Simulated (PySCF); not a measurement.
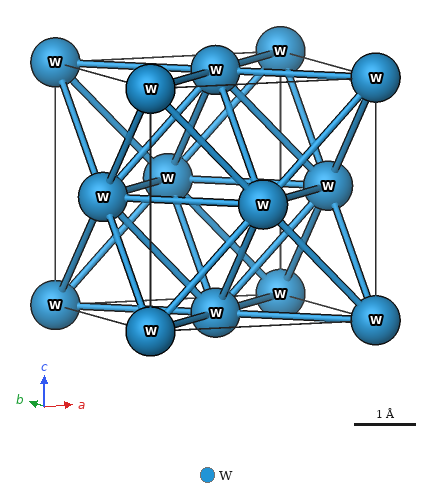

Figure 1. The input geometry (ball-and-stick view of the cell 4 times as large as that of the calculation, set on its symmetry axes, seen slightly off an axis). An atom can appear more than once, as a periodic image. Near neighbours in the periodic cell (some may lie outside the picture): W has 12 W at 2.87 Å.

## Run report: W, converge calculation

- system: W (Fm-3m, 1 atom in the cell)
- method: Kohn-Sham DFT of a periodic cell in Gaussian orbitals, PBE, DZVP-MOLOPT-SR/GTH-PBE, no spin polarisation (PySCF 2.14.0)

The structure derives from an entry of the Crystallography Open Database. It belongs to a series of runs on one base structure; here: density cutoff = 23.

Log
```
Discarded 0 diffused primitive functions, 0 contracted functions
time reversal: False
k-points in IBZ                         weights
  0:  0.000000,  0.000000,  0.000000    1/64
  1:  0.500000,  0.500000,  0.000000    3/64
  2:  0.500000,  0.500000,  0.500000    4/64
  3:  0.750000,  0.500000,  0.250000    6/64
  4:  0.750000,  0.750000,  0.000000    6/64
  5:  0.750000,  0.750000,  0.250000    24/64
  6:  0.750000,  0.750000,  0.500000    12/64
  7:  0.750000,  0.750000,  0.750000    8/64

******** <class 'pyscf.pbc.scf.smearing.SmearingKsymAdaptedKRKS'> ********
method = SmearingKsymAdaptedKRKS
initial guess = minao
damping factor = 0
level_shift factor = 0
DIIS = <class 'pyscf.scf.diis.CDIIS'>
diis_start_cycle = 1
diis_space = 8
diis_damp = 0
SCF conv_tol = 1e-07
SCF conv_tol_grad = None
SCF max_cycles = 60
direct_scf = True
direct_scf_tol = 1e-13

******** PBC SCF flags ********
N kpts (BZ) = 64
N kpts (IBZ) = 8
Exchange divergence treatment (exxdiv) = ewald
    madelung (= occupied orbital energy shift) = 0.14939683034682794
    Total energy shift due to Ewald probe charge = -1/2 * Nelec*madelung = -1.04577781243
DF object = <pyscf.pbc.df.fft.FFTDF object>
XC functionals = pbe
small_rho_cutoff = 0
Uniform grid, mesh = [13 13 13]
Set gradient conv threshold to 0.000316228
nelec by numeric integration = 13.999910330894364
init E= -67.7707698016921
    sigma = 0.00183747  Optimized mu = 0.837050571822  entropy = 0.332367227061
nelec by numeric integration = 13.999903620338467
    Total E(T) = -68.1288386762619  Free energy = -68.1294493910706  E0 = -68.1291440336663
cycle= 1 E= -68.1288386762619  delta_E= -0.358  |g|= 1.06  |ddm|= 11.4
    sigma = 0.00183747  Optimized mu = 0.726235095653  entropy = 0.178108620772
nelec by numeric integration = 13.999908716581196
    Total E(T) = -68.1632455977375  Free energy = -68.1635728669849  E0 = -68.1634092323612
cycle= 2 E= -68.1632455977375  delta_E= -0.0344  |g|= 0.699  |ddm|= 9.77
    sigma = 0.00183747  Optimized mu = 0.766348447237  entropy = 0.401528540263
nelec by numeric integration = 13.99990683689681
    Total E(T) = -68.1930758826371  Free energy = -68.193813679284  E0 = -68.1934447809606
cycle= 3 E= -68.1930758826371  delta_E= -0.0298  |g|= 0.00371  |ddm|=  3.7
    sigma = 0.00183747  Optimized mu = 0.766409299855  entropy = 0.400426412752
nelec by numeric integration = 13.999906828999949
    Total E(T) = -68.1930800340544  Free energy = -68.193815805575  E0 = -68.1934479198147
cycle= 4 E= -68.1930800340544  delta_E= -4.15e-06  |g|= 0.00114  |ddm|= 0.0597
    sigma = 0.00183747  Optimized mu = 0.766323552783  entropy = 0.400559430696
nelec by numeric integration = 13.999906831924104
    Total E(T) = -68.1930798636391  Free energy = -68.1938158795762  E0 = -68.1934478716077
cycle= 5 E= -68.1930798636391  delta_E= 1.7e-07  |g|= 2.53e-05  |ddm|= 0.00773
    sigma = 0.00183747  Optimized mu = 0.76632179701  entropy = 0.400561782937
nelec by numeric integration = 13.999906831988003
    Total E(T) = -68.1930798590168  Free energy = -68.1938158792761  E0 = -68.1934478691464
cycle= 6 E= -68.1930798590168  delta_E= 4.62e-09  |g|= 4.3e-07  |ddm|= 0.00016
    sigma = 0.00183747  Optimized mu = 0.76632179643  entropy = 0.40056178502
```

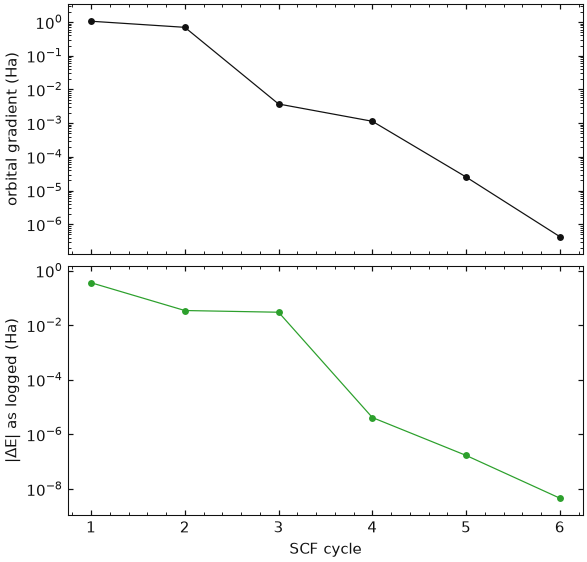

Figure 2. Convergence of the self-consistent field: orbital gradient and size of the energy change against the SCF cycle. The residual falls at every step.

```
nelec by numeric integration = 13.999906831988211
    Total E(T) = -68.1930798590307  Free energy = -68.1938158792938  E0 = -68.1934478691623
Extra cycle  E= -68.1930798590307  delta_E= -1.39e-11  |g|= 8.84e-08  |ddm|= 4.83e-06
converged SCF energy = -68.1930798590307
levels (eV)
k  0.0000  0.0000  0.0000   -52.704 -16.738 -16.738 -16.676 11.962 20.381 20.392 20.393 23.447 23.447 34.914 40.600
k  0.5000  0.5000  0.0000   -52.554 -17.688 -17.100 -17.058 15.501 16.494 23.823 25.809 26.557 26.571 33.130 33.139
k  0.5000  0.5000  0.5000   -52.577 -17.678 -16.852 -16.851 15.361 20.169 20.169 21.441 25.870 25.871 30.981 35.367
k  0.7500  0.5000  0.2500   -52.538 -17.412 -17.345 -17.046 17.217 18.901 18.910 22.148 26.570 30.995 31.499 31.514
k  0.7500  0.7500  0.0000   -52.591 -17.174 -16.869 -16.814 14.918 18.059 20.787 22.453 22.462 24.497 40.115 40.133
k  0.7500  0.7500  0.2500   -52.540 -17.598 -16.976 -16.940 16.622 18.035 19.934 22.325 26.048 27.573 30.744 37.235
k  0.7500  0.7500  0.5000   -52.550 -17.406 -17.050 -16.814 16.857 18.836 19.082 21.777 23.124 27.370 33.615 37.060
k  0.7500  0.7500  0.7500   -52.586 -17.057 -16.737 -16.736 14.187 19.353 20.809 20.809 23.523 23.523 35.507 38.600
Mulliken charges [-0.]
 ** Mulliken pop on meta-lowdin orthogonal AOs **
 ** Mulliken pop  **
pop of  0 W 5s            1.99712
pop of  0 W 6s            1.02393
pop of  0 W 7s            0.01097
pop of  0 W 5px           1.99960
pop of  0 W 5py           1.99960
pop of  0 W 5pz           1.99960
pop of  0 W 6px           0.01428
pop of  0 W 6py           0.01428
pop of  0 W 6pz           0.01428
pop of  0 W 5dxy          1.07104
pop of  0 W 5dyz          1.07104
pop of  0 W 5dz^2         0.83114
pop of  0 W 5dxz          1.07105
pop of  0 W 5dx2-y2       0.83115
pop of  0 W 6dxy          0.00768
pop of  0 W 6dyz          0.00768
pop of  0 W 6dz^2         0.00686
pop of  0 W 6dxz          0.00768
pop of  0 W 6dx2-y2       0.00686
pop of  0 W 5f-3          0.00207
pop of  0 W 5f-2          0.00362
pop of  0 W 5f-1          0.00145
pop of  0 W 5f+0          0.00299
pop of  0 W 5f+1          0.00145
pop of  0 W 5f+2          0.00053
pop of  0 W 5f+3          0.00207
 ** Mulliken atomic charges  **
charge of    0W =      0.00000
```

The run was set up as follows.

Input
```python
import json
import numpy as np
from pyscf.pbc import gto, scf, dft, df

cell = gto.Cell()
cell.basis = 'DZVP-MOLOPT-SR-GTH-q14'
cell.pseudo = 'GTH-PBE-q14'
cell.fromfile('POSCAR', format='poscar')
cell.ke_cutoff = 23  # hartree
cell.exp_to_discard = 0.02
cell.precision = 1e-08
cell.space_group_symmetry = True
cell.symmorphic = False
cell.max_memory = 2940  # MB
cell.verbose = 4
cell.build()

res = {}
kpts = cell.make_kpts([4, 4, 4], space_group_symmetry=True, time_reversal_symmetry=True)
cell.space_group_symmetry = False  # the mesh holds the operations; no search on the supercells of the integral code
mf = dft.KRKS(cell, kpts, xc='pbe')
mf = mf.multigrid_numint()
mf = mf.smearing(sigma=0.00183747, method='fermi')  # hartree
mf.conv_tol = 1e-07
mf.max_cycle = 60

mf.kernel()
res.update(converged=bool(mf.converged), e_tot=mf.e_tot, nelec=cell.nelectron, nao=cell.nao, mesh=list(map(int, cell.mesh)), a=cell.lattice_vectors().tolist(), coords=cell.atom_coords().tolist(),
           mo_energy=[np.real(x).tolist() for x in mf.mo_energy], mo_occ=[np.real(x).tolist() for x in mf.mo_occ])
res.update(e_free=mf.e_free, e_zero=mf.e_zero)
res.update(kpts=kpts.kpts_scaled_ibz.tolist(), weights=kpts.weights_ibz.tolist())
res['parts'] = {k: float(np.real(v)) for k, v in mf.scf_summary.items() if np.isscalar(v)}
json.dump(res, open('results.json', 'w'))
if not mf.converged:
    raise SystemExit('SCF not converged')

print('levels (eV)')
for i, kp in enumerate(res['kpts'][:40]):
    print('k %7.4f %7.4f %7.4f  ' % tuple(kp), ' '.join('%.3f' % (x * 27.211386) for x in res['mo_energy'][i][:12]))

mf = mf.to_khf()  # unfold to the whole mesh
kpts = mf.kpts
# Mulliken populations
dm, s = np.asarray(mf.make_rdm1()), np.asarray(mf.get_ovlp())
sites = cell.aoslice_by_atom()[:, 2:]
tot = np.einsum('kij,kji->i', dm, s).real / len(kpts)
res['mulliken'] = [cell.atom_charge(i) - tot[a0:a1].sum() for i, (a0, a1) in enumerate(sites)]
print('Mulliken charges', np.round(res['mulliken'], 5))
res['meta_lowdin'] = mf.mulliken_meta()[1].tolist()
res['done'] = True
json.dump(res, open('results.json', 'w'))
```

File POSCAR
```
W
1.0
    0.0000000000      2.0300000000      2.0300000000
    2.0300000000      0.0000000000      2.0300000000
    2.0300000000      2.0300000000      0.0000000000
W
1
Direct
    0.0000000000      0.0000000000      0.0000000000
```

Launch command:
```bash
OMP_NUM_THREADS=2 python -u run.py > log
```

Results in brief

| quantity | value |
| --- | --- |
| outcome | converged |
| space group (tolerance 0.01 Å) | Fm-3m (225) |
| electrons treated | 14 |
| free energy | −1855.6483 eV |
| total energy | −1855.6282 eV |
| Fermi energy | 20.853 eV |
| gap on the k-point mesh | none (metallic) |
| hardware | 2 threads of Arm Neoverse V1, 24 GiB of memory available, shared host |
| wall time | 24 s (CPU time 42 s) |
| peak memory | 0.47 GiB |

Remarks

Settings noted for this run: density cutoff = 23. The settings depart from the standard set-up of this series, which can bear on the numbers. Points of doubt noted for this run: coarse mesh; density mesh low for hard elements. Spin–orbit coupling is left out, which matters for W.
